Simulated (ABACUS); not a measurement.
# Tc (P6_3/mmc) in ABACUS: a series of runs

Runs on Tc. Level: PBE. Tasks: single point.

Everything below comes from runs of ABACUS 3.10.1. Logs are shortened: lines on timing, memory, paths and dates and some standing lists are left out, and cuts for length are marked.

## 1. The crystal as given

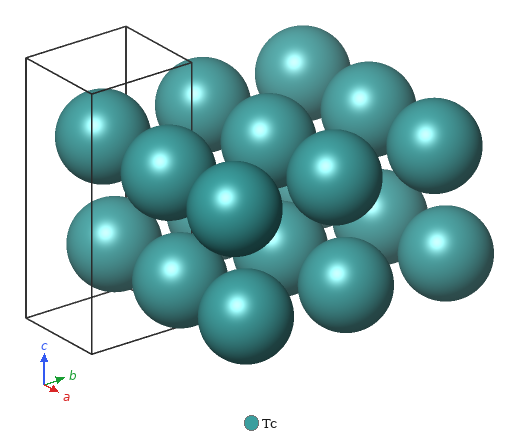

The structure, seen slightly off an axis (technetium teal).

## 2. Single point, PBE

Input file INPUT:

```
INPUT_PARAMETERS
suffix              Tc
calculation         scf
basis_type          lcao
pseudo_dir          ./
orbital_dir         ./
symmetry            1
dft_functional      pbe
ecutwfc             100
pseudo_rcut         10
nspin               1
nbands              19
ks_solver           genelpa
smearing_method     fd
smearing_sigma      0.00367493
scf_thr             1e-07
scf_nmax            100
mixing_type         broyden
mixing_beta         0.7
cal_force           1
cal_stress          1
out_mul             1
```

Input file STRU:

```
ATOMIC_SPECIES
Tc 97.9072 Tc.upf

NUMERICAL_ORBITAL
Tc_confined-atom_7au_3s2p2d1f.orb

LATTICE_CONSTANT
1.8897261246

LATTICE_VECTORS
2.7400000000 0.0000000000 0.0000000000
-1.3700000000 2.3729096064 0.0000000000
0.0000000000 0.0000000000 4.3980000000

ATOMIC_POSITIONS
Direct

Tc
0.0
2
0.6666666667 0.3333333333 0.7500000000 1 1 1
0.3333333333 0.6666666667 0.2500000000 1 1 1
```

Input file KPT:

```
K_POINTS
0
Gamma
11 11 6 0 0 0
```

Potentials or basis: PseudoDojo NC SR 0.4.1 PBE standard, DZP LCAO (the cutoffs set its grid).

Started as:

```
OMP_NUM_THREADS=1 mpirun -np 4 abacus > log
```

running log:

```text
ABACUS v3.10.1

               Atomic-orbital Based Ab-initio Computation at UStc

 ------------------------------------------------------------------------------------

 READING GENERAL INFORMATION
                           global_out_dir = OUT.Tc/
                           global_in_card = INPUT
                               pseudo_dir = ./
                              orbital_dir = ./
                                    DSIZE = 4
                                    GSIZE = 1

 READING UNITCELL INFORMATION
                                    ntype = 1
                  lattice constant (Bohr) = 1.88973
              lattice constant (Angstrom) = 1

 READING ATOM TYPE 1
                               atom label = Tc
                      L=0, number of zeta = 3
                      L=1, number of zeta = 2
                      L=2, number of zeta = 2
                      L=3, number of zeta = 1
             number of atom for this type = 2

                        TOTAL ATOM NUMBER = 2
DIRECT COORDINATES
    atom                   x                   y                   z     mag                  vx                  vy                  vz
taud_Tc1            0.6666666667        0.3333333333        0.7500000000  0.0000        0.0000000000        0.0000000000        0.0000000000
taud_Tc2            0.3333333333        0.6666666667        0.2500000000  0.0000        0.0000000000        0.0000000000        0.0000000000

                          Volume (Bohr^3) = 192.967
                             Volume (A^3) = 28.5948

 Lattice vectors: (Cartesian coordinate: in unit of a_0)
                +2.74                  +0                  +0
                -1.37            +2.37291                  +0
                   +0                  +0              +4.398
 Reciprocal vectors: (Cartesian coordinate: in unit of 2 pi/a_0)
            +0.364964           +0.210712                  -0
                   -0           +0.421424                  -0
                   +0                  -0           +0.227376
 The esolver type has been set to : ksdft_lcao

                PAO radial cut off (Bohr) = 10

 Read in pseudopotential file is Tc.upf
                     pseudopotential type = NC
          exchange-correlation functional = PBE
                 nonlocal core correction = 1
                        valence electrons = 15
                                     lmax = 2
                           number of zeta = 4
                     number of projectors = 6
                           L of projector = 0
                           L of projector = 0
                           L of projector = 1
                           L of projector = 1
                           L of projector = 2
                           L of projector = 2
     initial pseudo atomic orbital number = 20

 SETUP THE ELECTRONS NUMBER
            electron number of element Tc = 15
      total electron number of element Tc = 30
            AUTOSET number of electrons:  = 30
                           occupied bands = 15
                                   NLOCAL = 52
                                   NBANDS = 19
                                   NBANDS = 19
                                   NLOCAL = 52

%%%%%%%%%%%%%%%%%%%%%%%%%%%%%%%%%%%%%%%%%%%%%%%%%%%%%%%%%%%%%%%%%%%%%%%%%%%%%%%%%%%%%%%%%%%%%%%%%%%%%%%%%%
 Warning: the number of valence electrons in pseudopotential > 7 for Tc: [Kr] 4d5 5s2
 Pseudopotentials with additional electrons can yield (more) accurate outcomes, but may be less efficient.
 If you're confident that your chosen pseudopotential is appropriate, you can safely ignore this warning.
%%%%%%%%%%%%%%%%%%%%%%%%%%%%%%%%%%%%%%%%%%%%%%%%%%%%%%%%%%%%%%%%%%%%%%%%%%%%%%%%%%%%%%%%%%%%%%%%%%%%%%%%%%

 SETUP THE PLANE WAVE BASIS
 energy cutoff for charge/potential (unit:Ry) = 400
            fft grid for charge/potential = [ 36, 36, 54 ]
                        fft grid division = [ 4, 4, 2 ]
        big fft grid for charge/potential = [ 9, 9, 27 ]
                                     nbxx = 567
                                     nrxx = 18144

 SETUP PLANE WAVES FOR CHARGE/POTENTIAL
                    number of plane waves = 26105
                         number of sticks = 745

 PARALLEL PW FOR CHARGE/POTENTIAL
     PROC   COLUMNS(POT)             PW
        1            187           6531
        2            186           6524
        3            186           6524
        4            186           6526
 --------------- sum -------------------
        4            745          26105
                            number of |g| = 1222
[... 51 lines left out ...]
                                       S3 = 2
                                       S4 = 0
                                       S6 = 2
               POINT GROUP IN SPACE GROUP = D_6h

 SETUP K-POINTS
                                    nspin = 1
                   Input type of k points = Monkhorst-Pack(Gamma)
                                   nkstot = 726
                       right hand lattice = 1
(for reciprocal lattice: )
                             BRAVAIS TYPE = 4
                     BRAVAIS LATTICE NAME = 04. Hexagonal cell
                                    ibrav = 4
                       right hand lattice = 1
(for k-lattice: )
                             BRAVAIS TYPE = 4
                     BRAVAIS LATTICE NAME = 04. Hexagonal cell
                                    ibrav = 4
                       right hand lattice = 1
                        ROTATION MATRICES = 24
                               nkstot_ibz = 64
K-POINTS REDUCTION ACCORDING TO SYMMETRY
     IBZ    DIRECT_X    DIRECT_Y    DIRECT_Z  WEIGHT  ibz2bz
       1  0.00000000  0.00000000  0.00000000  0.0014       0
       2 -0.09090909  0.09090909  0.00000000  0.0083       1
       3 -0.18181818  0.18181818  0.00000000  0.0083       2
       4 -0.27272727  0.27272727  0.00000000  0.0083       3
       5 -0.36363636  0.36363636  0.00000000  0.0083       4
       6 -0.45454545  0.45454545  0.00000000  0.0083       5
[... 22 lines left out ...]
      29 -0.27272727  0.45454545  0.16666667  0.0331     146
      30  0.45454545  0.36363636  0.16666667  0.0331     147
[... 34 further k points ...]

                               nkstot now = 64
[... K-POINTS DIRECT COORDINATES: 64 rows ...]

           k-point number in this process = 64
       minimum distributed K point number = 64
[... stars of the k points ...]

[... K-POINTS CARTESIAN COORDINATES: 64 rows ...]

[... K-POINTS DIRECT COORDINATES: 64 rows ...]

 SETUP PLANE WAVES FOR WAVE FUNCTIONS
     energy cutoff for wavefunc (unit:Ry) = 100
              fft grid for wave functions = [ 36, 36, 54 ]
                    number of plane waves = 4571
                         number of sticks = 235

 PARALLEL PW FOR WAVE FUNCTIONS
     PROC   COLUMNS(POT)             PW
        1             59           1143
        2             59           1143
        3             58           1142
        4             59           1143
 --------------- sum -------------------
        4            235           4571

 SET NONLOCAL PSEUDOPOTENTIAL PROJECTORS
[... 5 lines left out ...]

 SETUP SEARCHING RADIUS FOR PROGRAM TO SEARCH ADJACENT ATOMS
                  longest orb rcut (Bohr) = 7
   longest nonlocal projector rcut (Bohr) = 1.42
                     search radius (Bohr) = 16.8
              searching radius is (Bohr)) = 16.8
         searching radius unit is (Bohr)) = 1.89
                         PeriodicBoundary = 1
                        Radius(unit:lat0) = 8.91
                                   glayer = [ 5, 5, 4 ]
                             glayer_minus = [ 4, 4, 3 ]

Find the coordinate range of the input atom(unit:lat0).
                                  min_tau = [ -16.4, -8.7, -12.1 ]
                                  max_tau = [ 17.8, 11.1, 16.5 ]
                                BoxNumber = [ 9, 9, 7 ]

 SETUP EXTENDED REAL SPACE GRID FOR GRID INTEGRATION
                          real space grid = [ 36, 36, 54 ]
                 big cell numbers in grid = [ 9, 9, 27 ]
             meshcell numbers in big cell = [ 4, 4, 2 ]
                        extended fft grid = [ 15, 15, 23 ]
                dimension of extened grid = [ 40, 40, 74 ]
                            UnitCellTotal = 75
              Atom number in sub-FFT-grid = 2
    Local orbitals number in sub-FFT-grid = 52
                                ParaV.nnr = 46306
                                 init_chg = atomic

 LCAO ALGORITHM --------------- ION=   1  ELEC=   1--------------------------------

 Density error is 0.0338267813328
----------------------------------------------------------
     Energy           Rydberg                 eV
----------------------------------------------------------
 E_KohnSham     -339.3628171499      -4617.2680025706
 E_Harris       -341.5274307102      -4646.7190809593
 E_Fermi        1.6973893410         23.0941667618
----------------------------------------------------------
[... 69 lines left out ...]
 Density error is 2.71453338055e-08
----------------------------------------------------------
     Energy           Rydberg                 eV
----------------------------------------------------------
 E_KohnSham     -339.3736575011      -4617.4154931155
 E_KS(sigma->0) -339.3730350177      -4617.4070237947
 E_Harris       -339.3736559416      -4617.4154718971
 E_band         -6.4525073342        -87.7908661314
 E_one_elec     -46.1927226770       -628.4842345406
 E_Hartree      44.5880319885        606.6512976505
 E_xc           -54.4137666415       -740.3372759661
 E_Ewald        -283.3539552045      -3855.2283416177
 E_entropy(-TS) -0.0012449667        -0.0169386416
 E_descf        0.0000000000         0.0000000000
 E_exx          0.0000000000         0.0000000000
 E_Fermi        1.6656646376         22.6625300280
----------------------------------------------------------

 charge density convergence is achieved
 final etot is -4617.4154931 eV
 EFERMI = 22.662530028 eV

 STATE ENERGY(eV) AND OCCUPATIONS    NSPIN == 1
 1/64 kpoint (Cartesian) = 0.0000 0.0000 0.0000 (825 pws)
       1       -44.1274     0.00275482
       2       -43.8861     0.00275482
       3       -16.7535     0.00275482
       4       -15.6445     0.00275482
       5       -15.6445     0.00275482
       6       -15.4580     0.00275482
[... 104 lines left out ...]
       6       -15.9236      0.0165289
[... 11 lines left out ...]
      18        25.9922    1.98158e-31
      19        27.2813    1.25909e-42

[... levels at 58 further k points ...]

 correction force for each atom along direction 1 is 3.57804e-14
 correction force for each atom along direction 2 is -1.19696e-16
 correction force for each atom along direction 3 is 1.77844e-14
------------------------------------------------------------------------------------------
 TOTAL-FORCE (eV/Angstrom)
------------------------------------------------------------------------------------------
                       Tc1         0.0000000000         0.0000000000         0.0000000000
                       Tc2         0.0000000000         0.0000000000         0.0000000000
------------------------------------------------------------------------------------------

----------------------------------------------------------------
 TOTAL-STRESS (KBAR)
----------------------------------------------------------------
        53.6319344759        -0.0000000000         0.0000000000
         0.0000000000        53.6319344745        -0.0000000000
         0.0000000000        -0.0000000000        50.8445041689
----------------------------------------------------------------
 TOTAL-PRESSURE: 52.702791 KBAR

 --------------------------------------------
 !FINAL_ETOT_IS -4617.4154931155171653 eV
 --------------------------------------------
```

Run time: 6.2 s. Hardware: 4 MPI ranks of Intel Xeon at 2.80GHz (Skylake/Cascade Lake), shared host; peak memory 0.4 GiB.

Results:

```yaml
Free_energy: -4617.4155 eV
Pressure: 5.3 GPa
Band_gap_on_the_k_mesh: none (metal or under the smearing width)
```

Levels at points of the mesh, in eV from the Fermi level:
| k point | band 11 | band 12 | band 13 | band 14 | band 15 | band 16 | band 17 | band 18 | band 19 |
| --- | --- | --- | --- | --- | --- | --- | --- | --- | --- |
| (0.00, 0.00, 0.00) | -1.53 | -1.53 | -1.45 | -0.80 | -0.80 | -0.10 | -0.10 | 1.66 | 2.55 |
| (0.00, 0.00, 0.50) | -1.89 | -1.89 | -1.66 | -1.66 | -1.66 | -1.66 | 1.88 | 1.88 | 1.88 |

Caveat: the atomic orbitals were generated for these runs and aren't a published set; the basis of atomic orbitals isn't converged, which shifts pressures, moduli and gaps.

## 3. Single point, PBE (atoms moved at random, drawn with an rms of 0.05 Å)

INPUT, as its differences from that of step 2:

```diff
@@ -22 +22,4 @@
 out_mul             1
+out_chg             1
+out_pot             2
+out_elf             1
```

STRU, as its differences from that of step 2:

```diff
@@ -20,3 +20,3 @@
 2
-0.6666666667 0.3333333333 0.7500000000 1 1 1
-0.3333333333 0.6666666667 0.2500000000 1 1 1
+0.6499490000 0.3300850000 0.7450650000 1 1 1
+0.3411890000 0.6657310000 0.2615210000 1 1 1
```

KPT is that of step 2.

Potentials or basis: PseudoDojo NC SR 0.4.1 PBE standard, DZP LCAO (the cutoffs set its grid).

Started as:

```
OMP_NUM_THREADS=1 mpirun -np 4 abacus > log
```

It took 13 s on 4 MPI ranks of Intel Xeon at 2.80GHz (Skylake/Cascade Lake), shared host; peak memory 0.48 GiB.

It converged, with:

| Quantity | Value |
| --- | --- |
| Free energy | -4617.4038 eV |
| Pressure | 6.0 GPa |
| Largest force | 0.280 eV/Å |
| Band gap on the k mesh | none (metal or under the smearing width) |

Forces in eV/Å, atoms in the order of the input:
```
Tc   0.187  0.010  0.209
Tc  -0.187 -0.010 -0.209
```

Stress tensor (GPa, compression positive):
```
 5.85 -1.20  1.06
-1.20  6.38  0.09
 1.06  0.09  5.81
```

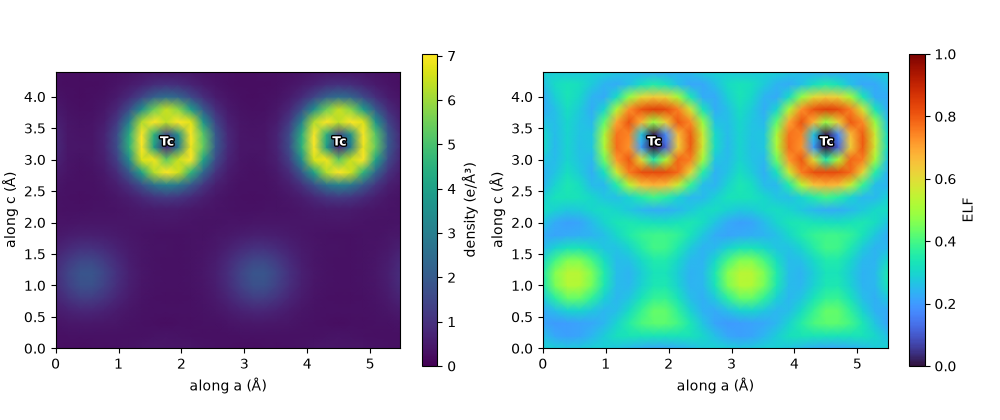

Density (left) and ELF (right) in the ac plane at y = 0.330 (fractional), which holds Tc. Only atoms in the plane are labelled. Both are smooth PAW fields of the valence electrons: close to the nuclei they are not physical.

Caveat: the atomic orbitals were generated for these runs and aren't a published set; the basis of atomic orbitals isn't converged, which shifts pressures, moduli and gaps.

## 4. Single point, PBE

INPUT, as its differences from that of step 3:

```diff
@@ -22,4 +22 @@
 out_mul             1
-out_chg             1
-out_pot             2
-out_elf             1
```

Input file STRU:

```
ATOMIC_SPECIES
Tc 97.9072 Tc.upf

NUMERICAL_ORBITAL
Tc_confined-atom_7au_2s1p1d.orb

LATTICE_CONSTANT
1.8897261246

LATTICE_VECTORS
2.7400000000 0.0000000000 0.0000000000
-1.3700000000 2.3729096064 0.0000000000
0.0000000000 0.0000000000 4.3980000000

ATOMIC_POSITIONS
Direct

Tc
0.0
2
0.6666666667 0.3333333333 0.7500000000 1 1 1
0.3333333333 0.6666666667 0.2500000000 1 1 1
```

KPT is that of step 3.

Potentials or basis: PseudoDojo NC SR 0.4.1 PBE standard, SZ LCAO (the cutoffs set its grid).

Started as:

```
OMP_NUM_THREADS=1 mpirun -np 4 abacus > log
```

Wall time 2.2 s (4 MPI ranks of Intel Xeon at 2.80GHz (Skylake/Cascade Lake), shared host); peak memory 0.4 GiB.

These settings aren't checked as converged: the numbers below hold their error.

Results:

```yaml
Free_energy: -4613.3588 eV
Pressure: 12.7 GPa
Band_gap_on_the_k_mesh: none (metal or under the smearing width)
```

Caveat: the atomic orbitals were generated for these runs and aren't a published set; the basis of atomic orbitals isn't converged, which shifts pressures, moduli and gaps.

## 5. For comparison

An earlier run on the cell as given: functional PBE; potentials or basis PseudoDojo NC SR 0.4.1 PBE standard; cutoff 1143 eV; density cutoff 4572 eV; basis plane waves; k mesh 11 × 11 × 6; occupations fermi-dirac, width 0.05 eV; no spin polarisation.

* Pressure: 3.3 GPa
* Band gap on the k mesh: none (metal or under the smearing width)

## 6. Overview

```tsv
potentials or basis	cell	cutoff (eV)	orbital files	SCF threshold on the density	eigensolver	gap on the mesh (eV)	pressure (GPa)
PseudoDojo NC SR 0.4.1 PBE standard, DZP LCAO (the cutoffs set its grid)	as given	1361	Tc Tc_confined-atom_7au_3s2p2d1f.orb	1e-07	genelpa	none	5.3
PseudoDojo NC SR 0.4.1 PBE standard, DZP LCAO (the cutoffs set its grid)	atoms moved at random, drawn with an rms of 0.05 Å	1361	Tc Tc_confined-atom_7au_3s2p2d1f.orb	1e-07	genelpa	none	6.0
PseudoDojo NC SR 0.4.1 PBE standard, plane waves	as given	1143	-	1e-08	dav	none	3.3
```

Alike in all rows: task single point; level PBE; no spin polarisation; k mesh 11 × 11 × 6; smearing fermi-dirac 0.05 eV.

Caveats: the atomic orbitals were generated for these runs and aren't a published set (some runs); the basis of atomic orbitals isn't converged, which shifts pressures, moduli and gaps (some runs).

Total energies depend on the potentials used, so only differences within one code and one set of settings carry meaning.
